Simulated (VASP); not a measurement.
Crystal: IrO₂, a cell listed in the Materials Project, as set up for an electronic-structure calculation.

```cif
data_structure
_symmetry_space_group_name_H-M 'Pa-3'
_symmetry_Int_Tables_number 205
_cell_length_a 4.9034
_cell_length_b 4.9034
_cell_length_c 4.9034
_cell_angle_alpha 90.000
_cell_angle_beta 90.000
_cell_angle_gamma 90.000
_cell_volume 117.89
loop_
_atom_site_label
_atom_site_type_symbol
_atom_site_symmetry_multiplicity
_atom_site_Wyckoff_symbol
_atom_site_fract_x
_atom_site_fract_y
_atom_site_fract_z
_atom_site_occupancy
Ir1 Ir 4 a 0.00000 0.00000 0.00000 1
O1 O 8 c 0.34987 0.34987 0.34987 1
```

**What does its first Brillouin zone look like, and which path through it is standard?**

It has a simple cubic lattice (cP; extended symbol cP1). The zone is a cube: 6 faces (6 with 4 edges), 12 edges, 8 vertices. Path: Γ–X–M–Γ–R–X | R–M–X₁.

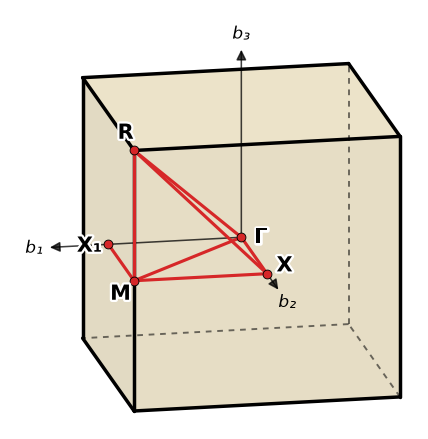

Labels and path follow the convention of Hinuma et al. (2017), as computed by seekpath; the arrows show the directions of the reciprocal primitive vectors b₁, b₂, b₃, in which coordinates are given; lengths include the factor 2π.

```json
{"point": "Γ", "k₁": "0", "k₂": "0", "k₃": "0", "length of k (1/Å)": "0.000"}
{"point": "R", "k₁": "1/2", "k₂": "1/2", "k₃": "1/2", "length of k (1/Å)": "1.110"}
{"point": "M", "k₁": "1/2", "k₂": "1/2", "k₃": "0", "length of k (1/Å)": "0.906"}
{"point": "X", "k₁": "0", "k₂": "1/2", "k₃": "0", "length of k (1/Å)": "0.641"}
{"point": "X₁", "k₁": "1/2", "k₂": "0", "k₃": "0", "length of k (1/Å)": "0.641"}
```

The PBE single point behind this (12 atoms in its input) took 83 s (wall time) on one MPI rank of Intel Xeon 6975P-C (Granite Rapids). Launch command: `mpirun -np 1 vasp_std > vasp.out`. The host was shared with other jobs, which can slow a run.
